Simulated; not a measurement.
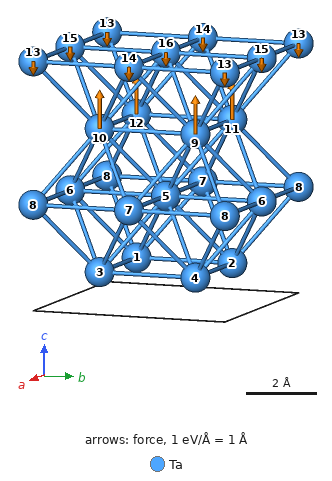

Starting geometry of a slab of composition Ta (cut from the Fm-3m phase) with the computed forces as orange arrows. Style: ball-and-stick. Shown: the cell of the calculation, outlined in the plane, without the vacuum, slightly off an axis.

Case: clean slab, lower planes held. The slab is the (1 0 0) face of Ta. 8 atoms are held fixed.

Level of theory: DFT PBE+D3(BJ), scalar-relativistic, plane waves, PAW.

Input file:
```yaml
crystal:
  lattice:
    - [5.9136804088, 0.0, 0.0]
    - [0.0, 5.9136804088, 0.0]
    - [0.0, 0.0, 22.2724052782]
  atoms:
    - { symbol: Ta, position: [0.25, 0.25, 0.3591888662] }
    - { symbol: Ta, position: [0.25, 0.75, 0.3591888662] }
    - { symbol: Ta, position: [0.75, 0.25, 0.3591888662] }
    - { symbol: Ta, position: [0.75, 0.75, 0.3591888662] }
    - { symbol: Ta, position: [0.5, 0.5, 0.4530629554] }
    - { symbol: Ta, position: [0.5, 0.0, 0.4530629554] }
    - { symbol: Ta, position: [0.0, 0.5, 0.4530629554] }
    - { symbol: Ta, position: [0.0, 0.0, 0.4530629554] }
    - { symbol: Ta, position: [0.75, 0.75, 0.5469370446] }
    - { symbol: Ta, position: [0.75, 0.25, 0.5469370446] }
    - { symbol: Ta, position: [0.25, 0.75, 0.5469370446] }
    - { symbol: Ta, position: [0.25, 0.25, 0.5469370446] }
    - { symbol: Ta, position: [0.0, 0.0, 0.6408111338] }
    - { symbol: Ta, position: [0.0, 0.5, 0.6408111338] }
    - { symbol: Ta, position: [0.5, 0.0, 0.6408111338] }
    - { symbol: Ta, position: [0.5, 0.5, 0.6408111338] }
basis:
  ecutwfc: 420
kpoints:
  mp_grid: { grid: [3, 3, 1] }
hamiltonian:
  xc: pbe
  dispersion: d3bj
scf:
  occupations: { method: gaussian, width: 0.1 }
output:
  forces: true
  eigenvalues: true
  write_density: true
  write_potential: true
  elf: true
  volumetric_format: npy
relax:
  adjacent_minimum: "off"
  f_tol: 0.03
  max_steps: 70
  constraints: [{ sites: [0, 1, 2, 3, 4, 5, 6, 7] }]
efield:
  axis: 3
  dipole_correction: true
  ramp_width: 0.04
```

Run as
```bash
dft run input.yaml --threads 4 --pin off --max-ram 12288MiB --backend cpu --events-out ev --progress --plain --runs-dir out
```

What follows when this structure is relaxed?

It isn't relaxed: the largest force vector, on Ta atoms, is 1.15 eV/Å. The final displacements follow the starting forces only in part (cosine between the two patterns 0.66). The largest moves, 0.14 Å, are those of Ta9, Ta10, Ta11 and Ta12. Ta9 goes along the normal (+c). The lattice vectors keep their values. Some distances before and after: Ta5–Ta10 2.957 → 3.058 Å, Ta10–Ta13 2.957 → 2.912 Å. Over 3 accepted moves (5 points after the start) the energy falls by 0.271 eV per cell of the calculation. Largest force component left free by the constraints: 1.1 eV/Å at the start, 0.0066 eV/Å at the end. The line search rejected the trial step at point 1 of the run, counted from 0. 1 step only repeated the SCF at the same geometry. The run took 54 s on 4 threads of Arm Neoverse V1, on a shared host, peak memory 1.4 GiB.
